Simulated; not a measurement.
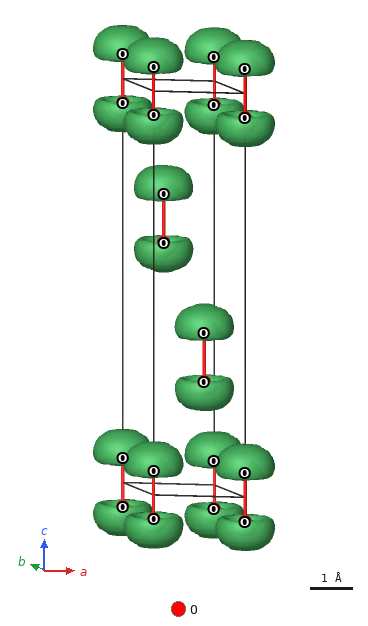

Figure 1: O. Isosurface of the electron localisation function at 0.8 (green), seen slightly off an axis. Core shells and regions of very low density are left out. Sticks mark near contacts.

Space group R-3m; a cell that goes back to a database of computed crystals (as listed there, or changed since), not necessarily the ambient phase; computed pressure about 30 GPa in this cell.

Computed with an electronic-structure code, Kohn-Sham DFT of a periodic cell, PBEsol, built-in PAW.

Core electrons are frozen (PAW), and the valence fields are smoothed inside the atomic spheres.

```
O
1.0
     2.26138    0.00000    0.00000
    -1.13069    1.95841    0.00000
     0.00000    0.00000    9.89986
O
6
Direct
  0.00000 0.00000 0.06030
  0.66667 0.33333 0.39364
  0.33333 0.66667 0.72697
  0.66667 0.33333 0.27303
  0.33333 0.66667 0.60636
  0.00000 0.00000 0.93970
```

### Identify the bonds, lone pairs and shells in this picture.

The surface consists of six lobes on O, pointing away from the bonds (lone pairs, which may merge into one lobe), counted in one cell of 6 atoms. Any copies at cell faces, edges or corners count once.

Values along some short contacts:
O–O (1.19 Å): the ELF peaks at about 0.75 between the atoms.

### Does the calculation make it a metal, or give it a gap?

It is gapless in this calculation (a metal or semimetal).

Run time: the PBEsol cell relaxation behind this (2 atoms in its input) took 12 s of wall time on 2 threads of Arm Neoverse V2, with a peak memory of 0.32 GiB. The command was `dft run input.yaml --threads 2 --pin off --max-ram 5632MiB --backend cpu --events-out ev --progress --plain --runs-dir out`. The host was shared, and the program was a development build.
